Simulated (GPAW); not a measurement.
System: CoSi (space group P2_13).

How it was computed, with GPAW 26.7.0: PAW DFT in plane waves, on a grid or in atomic orbitals, collinear spins; energies at scaled volumes of the given cell, shape and fractions fixed, counted from the fit's minimum, third-order Birch-Murnaghan fit. All runs: collinear spin.

- k mesh: 4×4×4
- occupations: Fermi–Dirac
- smearing width: 0.05 eV
- wave cutoff: 600 eV

Settings that differ: LDA: potentials GPAW-PAW-data-sets-(gpaw-data-1.2.1); BLYP + D3: potentials PAW-data-sets-made-by gpaw-setup-for-the-functional; BP86: potentials PAW-data-sets-made-by gpaw-setup-for-the-functional.

Predict the pressure against volume, with one curve for each functional. The cases: LDA; BLYP + D3; BP86.

The fitted equilibrium volumes, smallest first, are LDA 10.421, BLYP + D3 10.801, BP86 11.055 Å³/atom. The fitted bulk moduli, smallest first, are BP86 218.6, BLYP + D3 228.0, LDA 257.6 GPa. For LDA, the pressure falls from 3.19 GPa at volume 10.27 Å³/atom to −22.12 GPa at 11.58 Å³/atom, and changes sign near 10.40 Å³/atom. For BLYP + D3, the pressure falls from 12.21 GPa at volume 10.27 Å³/atom to −14.19 GPa at 11.58 Å³/atom, and changes sign near 10.77 Å³/atom.

LDA:
```
volume (Å³/atom)  pressure (GPa)
           10.27            3.19
           10.49           -2.37
           10.71           -7.31
           10.93          -11.69
           11.14          -15.59
           11.36          -19.05
           11.58          -22.12
```

BLYP + D3:
```
volume (Å³/atom)  pressure (GPa)
           10.27           12.21
           10.49            6.41
           10.71            1.26
           10.93           -3.30
           11.14           -7.38
           11.36          -10.98
           11.58          -14.19
```

BP86:
```
volume (Å³/atom)  pressure (GPa)
           10.27           18.16
           10.49           12.09
           10.71            6.68
           10.93            1.85
           11.14           -2.48
           11.36           -6.35
           11.58           -9.81
```

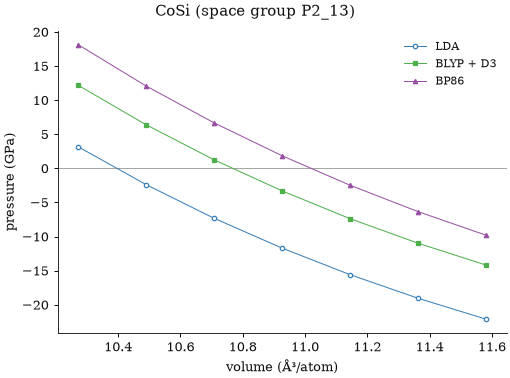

Note: the atomic fractions, and in a volume scan the shape, are frozen while scaling, which makes layered, chain and framework solids too stiff.

Wall-clock times with 8 atoms in the input: BLYP+D3 equation of state, 13 min on one thread of Arm Neoverse V2; LDA equation of state, 15 min on one thread of Arm Neoverse V1; BP86 equation of state, 16 min on one thread of Arm Neoverse V1. Each time covers all that its run computed. The hosts were shared with other jobs, which can slow a run.
